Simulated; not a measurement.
## ZrH$_{2}$: an electron-density study

Space group Fm-3m. The cell comes from a database of computed structures, not from a measurement.

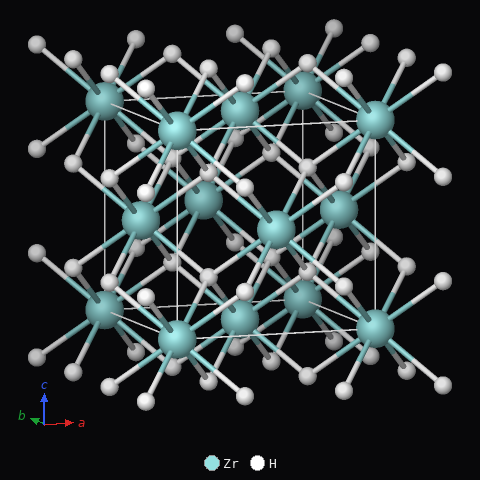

The conventional cell.

```
Zr H
1.0
     4.81845    0.00000    0.00000
     0.00000    4.81845    0.00000
     0.00000    0.00000    4.81845
Zr H
4 8
Direct
  0.00000 0.00000 0.00000
  0.50000 0.50000 0.00000
  0.50000 0.00000 0.50000
  0.00000 0.50000 0.50000
  0.75000 0.25000 0.25000
  0.25000 0.75000 0.25000
  0.25000 0.25000 0.75000
  0.75000 0.75000 0.75000
  0.25000 0.25000 0.25000
  0.75000 0.75000 0.25000
  0.75000 0.25000 0.75000
  0.25000 0.75000 0.75000
```

Method: DFT PBE, scalar-relativistic, plane waves, PAW.

Core electrons are frozen (PAW), so the maps are meaningful between the atoms, not at the nuclei.

### 1. Bonding charge

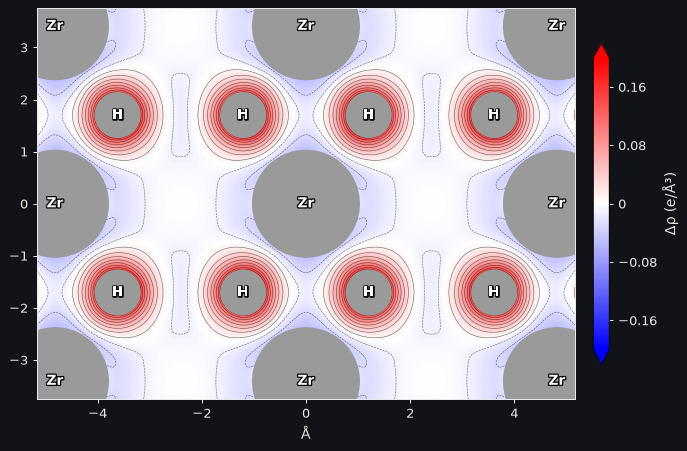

Density of the crystal less the sum of free-atom densities: a map on the (110) plane of the conventional cell, with grey discs over the atomic cores. Cores are masked to 1.0 Å (Zr) and 0.4 Å (H).

Q: Describe the bonding charge.

A: H–Zr (2.09 Å): Δρ is −0.03 e/Å³ at the midpoint (close to a masked core, so read it with care). Zr–Zr (3.41 Å): Δρ is −0.014 e/Å³ at the midpoint. Over the whole cell, outside the masked cores, the largest gain lies at the edge of the masked core of H, and the largest loss lies at the edge of the masked core of Zr. In all about 0.14 e an atom is rearranged against the free atoms. Bader charges: Zr +1.52 and H −0.76 e.

### 2. States by energy

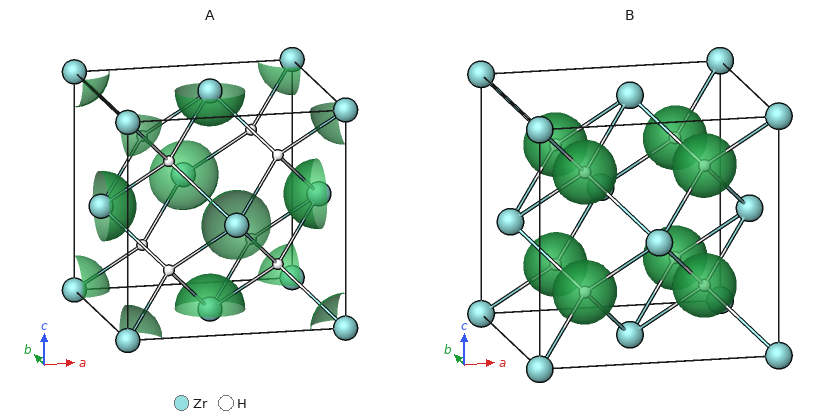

ZrH$_{2}$: densities of the states in two energy windows, as isosurfaces (each at a level of its own) in the conventional cell.

Q: Match the panels to the energy ranges (zero at the Fermi level): −27.8 to −27.1 eV and −9.7 to −6.4 eV.

A: Panel A: −27.8 to −27.1 eV, a separate group of bands (semicore or deep states), mainly Zr 4p (over 95 %).
Panel B: −9.7 to −6.4 eV, the lower third of the occupied valence band, mainly H 1s (50 %), Zr 4d (25 %) and Zr 5s (20 %).
The characters are Löwdin shares on a minimal set of atomic orbitals.

### 3. Change of volume

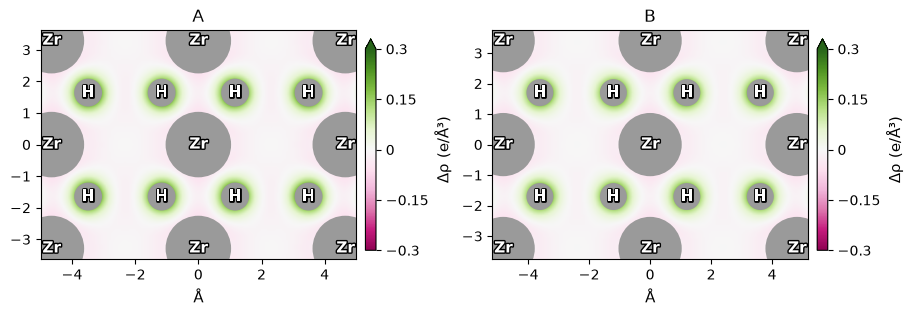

ZrH$_{2}$: deformation density on the (101) plane of the conventional cell at two volumes, with the same fractional coordinates and one colour scale. Grey discs cover the cores. Panel A has 90 % of the volume of panel B.

Q: How do bonds, bonding charge and pressure respond to this change of volume?

A: The pressure is −1 GPa in B and 16 GPa in A. Bader charges in B: Zr +1.52 and H −0.76 e; in A: Zr +1.49 and H −0.74 e. The rearranged charge is 0.14 e an atom in B and 0.14 e in A.

### 4. Another level of theory

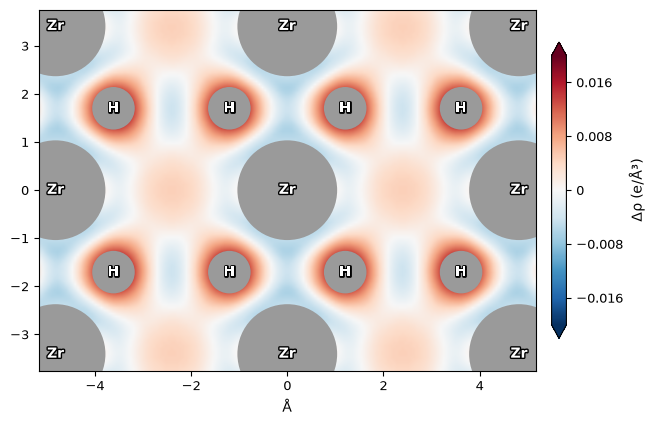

ZrH$_{2}$: difference of two self-consistent densities at the same geometry, ρ(r2SCAN) − ρ(PBE), on the (101) plane of the conventional cell. Grey discs cover the cores, where the PAW densities can't be compared. Cores are masked to 1.0 Å (Zr) and 0.4 Å (H).

Both runs: unnamed code, scalar-relativistic, plane waves and PAW, same cutoff, k-points and PAW files (made with PBE).

Q: What differs between the two levels of theory?

A: Against PBE, and outside the masked cores, the largest gain lies at the edge of the masked core of H, and the largest loss, 0.006 e/Å³, lies 1.3 Å from a hydrogen nucleus and 1.3 Å from a zirconium one.
- Bader charges are Zr +1.52 and H −0.76 e with PBE and Zr +1.62 and H −0.81 e with r2SCAN.
- At this volume the pressure is −1 GPa with PBE and −2 GPa with r2SCAN.

### 5. Putting it together

Charge passes from Zr (Pauling electronegativity 1.33) to H (2.20), the direction that the scale predicts. The two pressures give a mean stiffness −ΔP/Δln V of about 160 GPa over this range, with the atoms held at their fractional positions.

Time and hardware: 4 timed runs behind this (inputs of 3 atoms) took 4 to 29 s of wall time each, on one thread of Arm Neoverse N1. Launch command: `dft run input.yaml --threads 1 --pin off --max-ram 2560MiB --backend cpu --events-out ev --progress --plain --runs-dir out`. The hosts were shared with other jobs. The program was a development build.
